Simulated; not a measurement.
## Band-structure calculation of GePt

The run: band-structure calculation of GePt (8 atoms in the cell). Method and program: DFT r2SCAN, scalar-relativistic, plane waves, PAW, no spin polarisation.

The structure derives from an entry of the Crystallography Open Database. Figures and captions count atoms from 1; the log counts them from 0 in places.

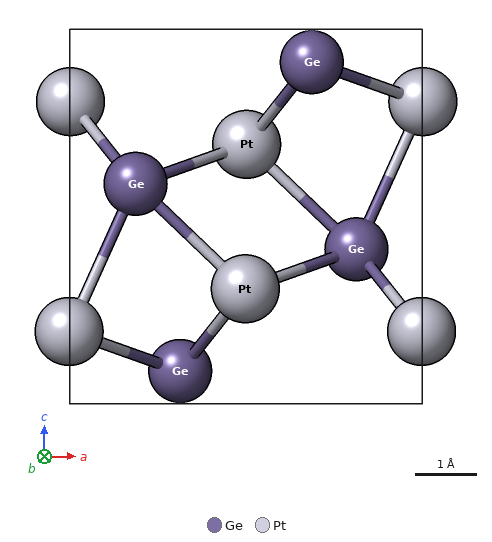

**Figure 1.** The structure as given in the input (ball-and-stick view of the cell of the calculation, along the b axis). An atom can appear more than once, as a periodic image. Near neighbours in the periodic cell (some may lie outside the picture): Ge has 6 Pt at 2.51 to 2.70 Å; Pt has 6 Ge at 2.51 to 2.70 Å.

Results in brief:

- outcome: converged
- space group (tolerance 0.01 Å): Pnma (62)
- electrons treated: 128
- free energy: −67362.4888 eV
- Fermi energy: 16.794 eV
- gap on the k-point mesh: none (metallic)
- pressure: −4.68 GPa
- largest force (length of the vector): 0.145 eV/Å
- hardware: 2 threads of Arm Neoverse V2, 24 GiB of memory available, shared host
- wall time: 4.8 min (CPU time 9.5 min)
- peak memory: 2 GiB

Remarks:

Spin–orbit coupling is left out, which matters for Pt.

Input file:
```yaml
crystal:
  lattice:
    - [5.8288205688, 0.0, 0.0]
    - [0.0, 3.7438353985, 0.0]
    - [0.0, 0.0, 6.1891711211]
  atoms:
    - { symbol: Ge, position: [0.186714756, 0.25, 0.5874792853] }
    - { symbol: Ge, position: [0.313285244, 0.75, 0.0874792853] }
    - { symbol: Ge, position: [0.686714756, 0.25, 0.9125207147] }
    - { symbol: Ge, position: [0.813285244, 0.75, 0.4125207147] }
    - { symbol: Pt, position: [0.9981257959, 0.25, 0.192979764] }
    - { symbol: Pt, position: [0.5018742041, 0.75, 0.692979764] }
    - { symbol: Pt, position: [0.4981257959, 0.25, 0.307020236] }
    - { symbol: Pt, position: [0.0018742041, 0.75, 0.807020236] }
basis:
  ecutwfc: 500
kpoints:
  mp_grid: { grid: [6, 10, 6] }
  band_path:
    path:
      - [[0.0, 0.0, 0.0], [0.5, 0.0, 0.0], [0.5, 0.5, 0.0], [0.0, 0.5, 0.0], [0.0, 0.0, 0.0], [0.0, 0.0, 0.5], [0.5, 0.0, 0.5], [0.5, 0.5, 0.5], [0.0, 0.5, 0.5], [0.0, 0.0, 0.5]]
      - [[0.5, 0.0, 0.0], [0.5, 0.0, 0.5]]
      - [[0.0, 0.5, 0.0], [0.0, 0.5, 0.5]]
      - [[0.5, 0.5, 0.0], [0.5, 0.5, 0.5]]
    npoints: 14
hamiltonian:
  xc: r2scan
scf:
  occupations: { method: gaussian, width: 0.1 }
  n_extra_bands: 20
output:
  forces: true
  stress: true
  eigenvalues: true
  populations: true
  dos: { projected: true, de: 0.02, nscf_kmesh: { grid: [9, 15, 9] } }
  bader: true
  write_density: true
  write_potential: true
  elf: true
  volumetric_format: npy
```

Run as:
```bash
dft run input.yaml --threads 2 --pin off --max-ram 5120MiB --backend cpu --events-out ev --progress --plain --runs-dir out
```

What the program printed:
```
scf.n_extra_bands = 20 over 64 filled bands (N_el = 128.0): the run solves 84 bands
Engine: dft, aarch64-unknown-linux-gnu
Pseudopotentials: kind: paw
Pseudopotential: Ge, paw, valence charge 14, recommended cutoff 500 eV (meta_gga), Ge.paw
Pseudopotential: Pt, paw, valence charge 18, recommended cutoff 500 eV (meta_gga), Pt.paw
Functional definition: r2SCAN
  parameter k0 = 0.174
  parameter k1 = 0.065
  parameter a1 = 4.9479
  exchange = r2scan_x(k0 = k0, k1 = k1, a1 = a1)
  correlation = r2scan_c
Crystal: 8 atoms, lattice volume = 135.061 Å³
Basis set: ecut = 500 eV, 3427 PW (Γ), exchange–correlation on 180×120×192 points (64 copies of the dense FFT grid, shifted against one another)
Bands: 84, of which v1, the nominal top of the filled ones, is band 64 counted from 1 (63 counted from 0)
Symmetry: 8 space group operations
Space group: Pnma (ITA 62), of the structure as read, at distance tolerance 5.1e-5 Å
k-points: 96 of 360
Non-local potential: Ge, projectors of the file, l = 0: 2, l = 1: 2, l = 2: 3, l = 3: 1
Non-local potential: Pt, projectors of the file, l = 0: 3, l = 1: 2, l = 2: 2, l = 3: 1
PAW form: soft (Blöchl's): semilocal exchange-correlation on the pseudo side does not see the compensation charge
PAW frozen core: Ge, regenerated for the run's functional (the file was generated under x = pbe(κ = 0.804, μ = 0.2195149727645171), c = pbe(β = 0.06672455060314922))
PAW frozen core: Pt, regenerated for the run's functional (the file was generated under x = pbe(κ = 0.804, μ = 0.2195149727645171), c = pbe(β = 0.06672455060314922))
PAW one-centre angular grid: Ge, 590 points (default); XC on 160 Gauss nodes
PAW one-centre angular grid: Pt, 590 points (default); XC on 160 Gauss nodes
Initial density: superposition of atomic densities (neutral atoms: chi_scale 0, normalization atom), corrected by the library's trained network
Initial wavefunctions: pseudopotential atomic-orbital guess
Functional: x = r2scan, c = r2scan; τ floored in thin density (d = 2e-4 eV/Å³)
SCF iter   1: F=—  HF=-67362.461501 eV  |F-HF|=—  |Δ(HF+E_count)|=         —  Δρ=1.14e-2  dr2=1.87e-1  dr2_τ=7.29e-2  ethr=1.77e-3  ⟨swp⟩=5.2  Hψ=28457  notcnv=0  defer=348
preconditioner: auto → Kerker (q_TF=auto, 2.704 Å⁻¹)  [metal: Δε(μ)=0.064 eV  Ē_g=19.912 eV  σ=0.100 eV  W_gap=0.35  n_scr=42 (ndim 8)  ℏωp=31.3 eV  f_vac=0.003  D(μ)=1.86/eV (n_scr^D=8)]
SCF iter   2: F=—  HF=-67362.486413 eV  |F-HF|=—  |Δ(HF+E_count)|=   2.49e-2  Δρ=4.39e-3  dr2=2.22e-2  dr2_τ=4.55e-3  ethr=1.46e-4  ⟨swp⟩=2.7  Hψ=13934  notcnv=0  defer=1246
SCF iter   3: F=—  HF=-67362.487934 eV  |F-HF|=—  |Δ(HF+E_count)|=   1.52e-3  Δρ=1.91e-3  dr2=3.08e-3  dr2_τ=1.34e-4  ethr=1.73e-5  ⟨swp⟩=2.0  Hψ=9002  notcnv=0  defer=1246
SCF iter   4: F=—  HF=-67362.488938 eV  |F-HF|=—  |Δ(HF+E_count)|=   1.00e-3  Δρ=5.25e-4  dr2=5.02e-4  dr2_τ=3.90e-5  ethr=2.40e-6  ⟨swp⟩=2.3  Hψ=12603  notcnv=0  defer=1246
SCF iter   5: F=—  HF=-67362.488812 eV  |F-HF|=—  |Δ(HF+E_count)|=   1.26e-4  Δρ=2.76e-4  dr2=1.29e-4  dr2_τ=2.76e-6  ethr=3.92e-7  ⟨swp⟩=2.0  Hψ=11138  notcnv=0  defer=1246
SCF iter   6: F=—  HF=-67362.488833 eV  |F-HF|=—  |Δ(HF+E_count)|=   2.10e-5  Δρ=7.18e-5  dr2=3.29e-6  dr2_τ=1.09e-6  ethr=1.01e-7  ⟨swp⟩=2.0  Hψ=9493  notcnv=0  defer=1246
SCF iter   7: F=—  HF=-67362.488842 eV  |F-HF|=—  |Δ(HF+E_count)|=   8.96e-6  Δρ=2.10e-5  dr2=6.71e-7  dr2_τ=3.35e-8  ethr=2.57e-9  ⟨swp⟩=2.0  Hψ=12952  notcnv=0  defer=1246
SCF iter   8: F=-67362.488842 eV  HF=-67362.488842 eV  |F-HF|=8.70e-9  |Δ(HF+E_count)|=   9.82e-8  Δρ=4.27e-6  dr2=2.74e-8  dr2_τ=1.98e-9  ethr=7.81e-11  ⟨swp⟩=11.3  Hψ=57233  notcnv=0
SCF 1 converged in 8 iterations: F = -67362.488842 eV  dr2 = 2.74e-8
  greatest PAW one-centre occupation: 1.000 electrons in one spin orbital (limit 2), on the Pt atom at site 7 (counted from 0), in its partial waves of l = 0
NSCF: frozen V_eff on 172 k-points
NSCF: frozen V_eff on 200 k-points
SCF converged after 8 iterations
Free energy (F): -67362.488842 eV
Harris-Foulkes:  -67362.488842 eV  (|F-HF|=8.70e-9)
Internal energy: -67362.478352 eV  (E = F + TS)
E sigma→0 (E₀):  -67362.483597 eV
Entropy (-TS):   -0.010491 eV (-1.311 meV/atom)
Fermi energy:    16.794031 eV
--- Per-component energies (eV) ---
  E_band       = -1285.789932
  E_kinetic    = 2996.899266
  E_local      = -15418.061636  (includes V_loc(G=0)·N_el)
  E_nonlocal   = 2485.704595
  E_hartree    = 6333.702008
  E_xc         = -1278.554916
  E_vxc        = -1626.422754  (∫ρ·V_xc dr)
  E_paw        = -46057.013114  (= ΣΔE_a)
  E_vpaw       = -2494.283791  (= ΣTr[D̂ρ^β])
  E_aug_tail   = 0.000683  (compensation charges beyond the density's cutoff)
  E_vtau       = 102.981115  (kinetic-family band-sum trace: ∫τ·v_τ [+ j·A + Jᵃ·Aᵃ] dr)
  E_ewald      = -16419.886196
  E_core_change = -5.269041  (= ΣΔE_core)
  E_smearing   = -0.010491  (= −TS)
  E_closure    = -0.000000  (closes the sum)
  Σ components = -67362.488842   (vs F -67362.488842, Δ=0.00e0)
--- Forces (eV/Å), atoms counted from 1 ---
  atom   1  Ge     0.06550070    -0.00000000    -0.04387128
  atom   2  Ge    -0.06550070    -0.00000000    -0.04387128
  atom   3  Ge     0.06550070    -0.00000000     0.04387128
  atom   4  Ge    -0.06550070    -0.00000000     0.04387128
  atom   5  Pt    -0.11268203     0.00000000     0.09172537
  atom   6  Pt     0.11268203     0.00000000     0.09172537
  atom   7  Pt    -0.11268203     0.00000000    -0.09172537
  atom   8  Pt     0.11268203     0.00000000    -0.09172537
  max |Σ_I F_I| component: 4.16e-17 eV/Å
--- Stress (GPa, compression-positive) ---
       -4.825494       0.000000       0.000000
        0.000000      -4.531168       0.000000
        0.000000       0.000000      -4.684643
  P = ⅓ Tr σ = -4.6804 GPa (-46.804 kbar)
--- Band table (eV; the first three rows and the last of 96) ---
  k-point 0: bands = ["-84.3208", "-84.3175", "-84.3168", "-84.3135", "-38.0363", "-38.0283", "-38.0149", "-37.9880", "-37.9634", "-37.9543", "-37.9467", "-37.9437", "-37.9220", "-37.9113", "-37.8990", "-37.8967", "-9.0601", "-9.0528", "-9.0524", "-9.0488", "-9.0380", "-9.0269", "-9.0143", "-9.0094", "-9.0067", "-9.0057", "-9.0051", "-8.9982", "-8.9907", "-8.9901", "-8.9867", "-8.9857", "-8.9852", "-8.9829", "-8.9817", "-8.9807", "3.5450", "6.6017", "6.6935", "7.8500", "9.3531", "9.3718", "10.8035", "10.9769", "11.0907", "11.2638", "11.4488", "11.7848", "12.0495", "12.0895", "12.4694", "12.7823", "12.8037", "13.4478", "13.5301", "13.5803", "13.7380", "13.7593", "13.9225", "14.0561", "14.2752", "15.3055", "15.3939", "15.7890", "17.4692", "17.6871", "19.8424", "20.2151", "20.2472", "20.6977", "21.9796", "22.0108", "22.1423", "22.7155", "23.1417", "23.3322", "24.3446", "25.0283", "25.1639", "27.2143", "27.4514", "27.5521", "28.0864", "28.8282"]
  k-point 1: bands = ["-84.3207", "-84.3181", "-84.3161", "-84.3136", "-38.0359", "-38.0292", "-38.0130", "-37.9904", "-37.9617", "-37.9538", "-37.9475", "-37.9446", "-37.9210", "-37.9119", "-37.8989", "-37.8969", "-9.0595", "-9.0532", "-9.0520", "-9.0488", "-9.0371", "-9.0276", "-9.0136", "-9.0091", "-9.0064", "-9.0062", "-9.0055", "-8.9990", "-8.9923", "-8.9884", "-8.9881", "-8.9855", "-8.9843", "-8.9827", "-8.9825", "-8.9802", "3.6663", "6.0582", "7.0097", "7.7960", "9.0007", "10.1542", "10.7546", "11.0379", "11.1284", "11.3141", "11.4207", "11.6850", "12.0487", "12.1136", "12.3960", "12.4344", "12.8219", "13.2829", "13.4657", "13.5476", "13.5643", "13.6507", "13.9274", "14.0333", "14.7798", "15.0775", "15.8248", "15.9020", "17.7315", "17.8316", "19.5659", "19.7314", "20.4871", "20.9385", "20.9590", "22.2276", "22.5585", "23.0291", "23.4527", "23.7239", "24.0129", "25.1080", "25.8745", "26.3209", "27.1753", "27.5147", "27.5248", "27.7473"]
  k-point 2: bands = ["-84.3203", "-84.3190", "-84.3153", "-84.3140", "-38.0346", "-38.0310", "-38.0083", "-37.9958", "-37.9578", "-37.9521", "-37.9500", "-37.9470", "-37.9187", "-37.9136", "-37.8986", "-37.8974", "-9.0579", "-9.0543", "-9.0510", "-9.0492", "-9.0349", "-9.0294", "-9.0119", "-9.0084", "-9.0076", "-9.0065", "-9.0054", "-9.0011", "-8.9932", "-8.9909", "-8.9860", "-8.9851", "-8.9838", "-8.9837", "-8.9818", "-8.9800", "4.0231", "5.3100", "7.2538", "7.6540", "9.1709", "10.4383", "10.9403", "11.1828", "11.2188", "11.2205", "11.3808", "11.4269", "12.0100", "12.2534", "12.2669", "12.4778", "12.6634", "13.0482", "13.2364", "13.2977", "13.4299", "13.7263", "13.9636", "14.3445", "14.5098", "15.0797", "16.0946", "16.8532", "17.6914", "18.2226", "18.8535", "19.2174", "20.4448", "20.9811", "21.5403", "22.6981", "22.7943", "22.8693", "23.8885", "24.0298", "24.1435", "25.1113", "25.4603", "25.8466", "26.1243", "26.9435", "27.0627", "27.2394"]
  k-point 95: bands = ["-84.3171", "-84.3171", "-84.3171", "-84.3171", "-38.0089", "-38.0089", "-38.0089", "-38.0089", "-37.9512", "-37.9512", "-37.9512", "-37.9512", "-37.9223", "-37.9223", "-37.9223", "-37.9223", "-9.0479", "-9.0479", "-9.0479", "-9.0479", "-9.0286", "-9.0286", "-9.0286", "-9.0286", "-8.9995", "-8.9995", "-8.9995", "-8.9995", "-8.9899", "-8.9899", "-8.9899", "-8.9899", "-8.9765", "-8.9765", "-8.9765", "-8.9765", "6.7353", "6.7353", "6.7353", "6.7353", "9.8698", "9.8698", "9.8698", "9.8698", "11.6234", "11.6234", "11.6234", "11.6234", "12.2755", "12.2755", "12.2755", "12.2755", "13.3053", "13.3053", "13.3053", "13.3053", "13.7423", "13.7423", "13.7423", "13.7423", "14.2479", "14.2479", "14.2479", "14.2479", "19.3281", "19.3281", "19.3281", "19.3281", "19.9584", "19.9584", "19.9584", "19.9584", "21.7111", "21.7111", "21.7111", "21.7111", "24.8201", "24.8201", "24.8201", "24.8201", "28.8875", "28.8875", "28.8875", "28.8875"]
--- Löwdin populations: 8 sites ---
  site symbol       q [e]
     0     Ge     14.2194
     1     Ge     14.2194
     2     Ge     14.2194
     3     Ge     14.2194
     4     Pt     17.6425
     5     Pt     17.6425
     6     Pt     17.6425
     7     Pt     17.6425
  spilling = 0.004314 (of n_electrons = 128.000000)
--- Bader charges: 8 sites ---
  site symbol  charge [e]  shift [e]
     0     Ge      0.6092     0.0018
     1     Ge      0.6092     0.0018
     2     Ge      0.6092     0.0018
     3     Ge      0.6091     0.0018
     4     Pt     -0.6092     0.0018
     5     Pt     -0.6092     0.0018
     6     Pt     -0.6092     0.0018
     7     Pt     -0.6092     0.0018
  estimated error of the sums over rays = 4.1e-4 e
```

File bader_charges.tsv:
```
# site	symbol	x_ang	y_ang	z_ang	partial_charge_e	electrons	volume_ang3	relative_density_drop	shared_charge_e	partial_wave_shift_e
# quadrature_error_electrons = 4.1e-4
0	Ge	1.0883	0.9360	3.6360	0.60917	31.39083	14.19	-	0.60917	0.00178
1	Ge	1.8261	2.8079	0.5414	0.60919	31.39081	14.19	-	0.60919	0.00178
2	Ge	4.0027	0.9360	5.6477	0.60921	31.39079	14.19	-	0.60921	0.00178
3	Ge	4.7405	2.8079	2.5532	0.60915	31.39085	14.19	-	0.60915	0.00178
4	Pt	5.8179	0.9360	1.1944	-0.60917	78.60917	19.58	-	-0.60917	0.00178
5	Pt	2.9253	2.8079	4.2890	-0.60918	78.60918	19.58	-	-0.60918	0.00178
6	Pt	2.9035	0.9360	1.9002	-0.60917	78.60917	19.58	-	-0.60917	0.00178
7	Pt	0.0109	2.8079	4.9948	-0.60919	78.60919	19.58	-	-0.60919	0.00178
```

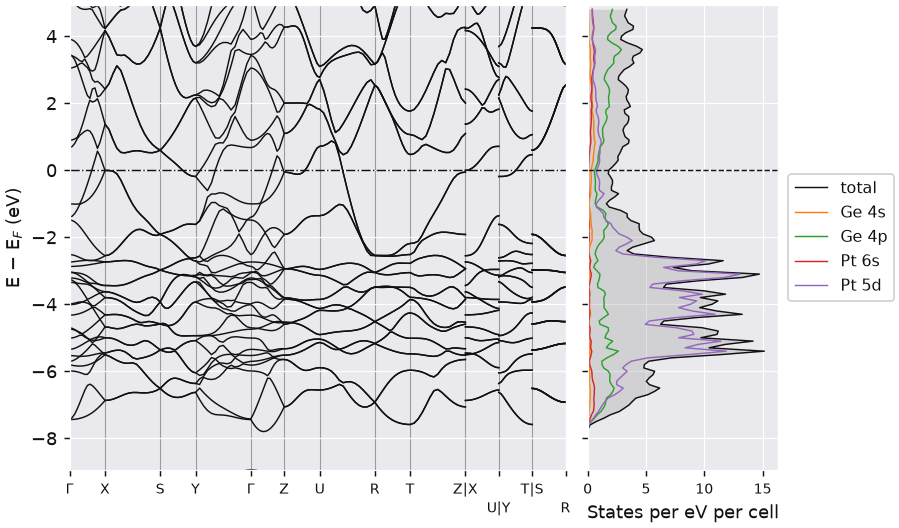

**Figure 2.** Band structure along Γ–X–S–Y–Γ–Z–U–R–T–Z|X–U|Y–T|S–R and density of states (projected on Löwdin-orthogonalised atomic shells), with energies from the Fermi level. Bands cross the Fermi level: a metal at this level of theory.

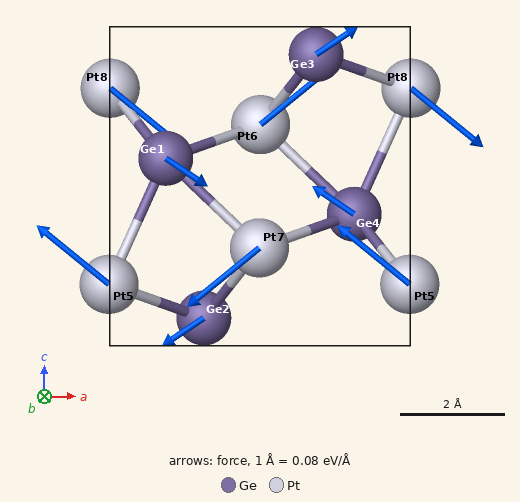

**Figure 3.** Forces on the atoms as blue arrows (ball-and-stick view of the cell of the calculation, along the b axis; atoms are numbered from 1 in the order of the input). The largest act on all 4 Pt atoms (0.15 eV/Å); all 4 Ge atoms (0.08 eV/Å). The geometry is not a stationary point of this energy.

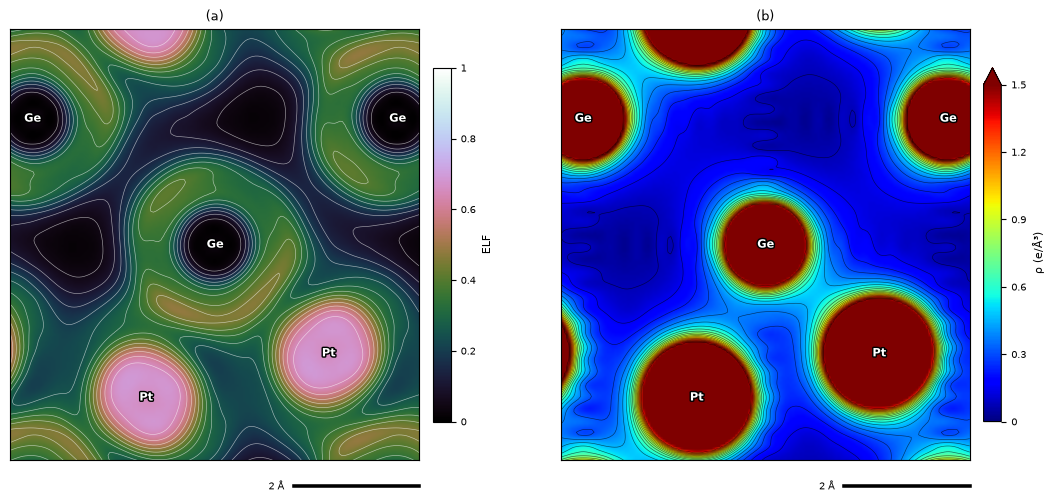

**Figure 4.** (a) electron localisation function; (b) valence pseudo-density on the (010) plane of the conventional cell. Ge–Pt (2.51 Å): the density is about 0.51 e/Å³ at the midpoint; the ELF is about 0.40 at the midpoint (no shared electron pair). Ge–Pt (2.68 Å): ρ at the midpoint is about 0.39 e/Å³; the ELF is about 0.45 at the midpoint; no shared electron pair. Away from the nuclei the density in this plane falls to 0.03 e/Å³ at its lowest. The strong features right at Pt lie inside the PAW spheres (semicore, d or f shells) and say nothing about bonding. The plotted fields are those of the smooth pseudo-waves, so they aren't physical inside the PAW spheres.

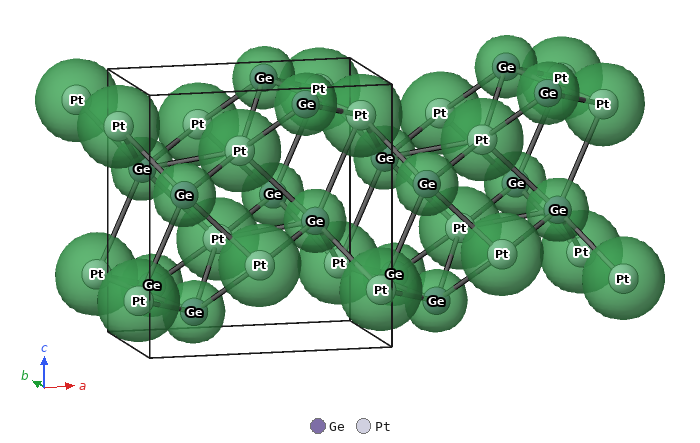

**Figure 5.** Isosurface of the valence electron density at 1 e/Å³ (green), seen slightly off an axis. Sticks mark near contacts. The outline is the cell set on symmetry axes. At this value the density breaks into separate islands; it holds about 70 % of the electrons treated as valence (semicore included). It is pinched off along the Ge–Pt (2.51 Å), Ge–Pt (2.55 Å) and Ge–Pt (2.68 Å) contacts. On the grid the lowest density along these lines, outside the cores, is 0.49 e/Å³ (Ge–Pt, 2.51 Å), 0.47 e/Å³ (Ge–Pt, 2.55 Å) and 0.38 e/Å³ (Ge–Pt, 2.68 Å).
